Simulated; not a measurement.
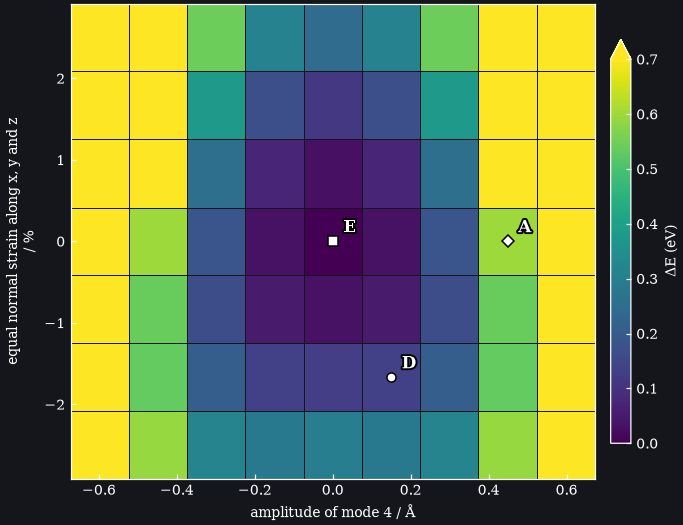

SnO₂ (P4_2/mnm, No. 136; 6 atoms in the cell). 
- The energy is mapped over a normal mode and a strain (zone-centre modes of the 6-atom cell of this scan) (x along [1 0 0], y along [0 1 0], z along [0 0 1] of the conventional cell).
- The first coordinate is: amplitude of mode 4 (103 cm⁻¹), largest displacement in the unstrained cell; the second: equal normal strain along x, y and z.
- Nothing is relaxed (the pattern is fixed in fractional coordinates).
- The grid has 9 × 7 points; 35 points were computed and 28 follow by symmetry.
- Points are written as (first, second).
- Energies are in eV per cell, from the lowest grid point.
- Level of theory: DFT LDA, scalar-relativistic, plane waves, PAW. Settings: cutoff 520 eV, k-mesh 6×6×8 in the order of the run's cell vectors, gaussian smearing 0.05 eV, no spin polarisation.

The picture shows one coloured cell a grid point, one colour for all values above the top of the scale, lettered points.

Question: Is D the lowest point of the computed grid?

Answer: No. D lies 0.13 eV above the lowest grid point, which is at (0.000 Å, 0.00 %).

Question: What kind of point is each of A, D, E: minimum, saddle, maximum or slope?

Answer: A: on a slope; D: on a slope; E: minimum. (In these two coordinates alone; a stationary point may lie a little off the grid point.)

PAW datasets: the set soft_1.

Run time: the run behind this (6 atoms in its input) took 7.3 min (wall time) on 2 threads of Arm Neoverse N1. The command was `dft run input.yaml --threads 2 --pin off --max-ram 4096MiB --backend cpu --events-out ev --progress --plain --runs-dir out`. The host was shared, so the time is rough. The program was a development build.
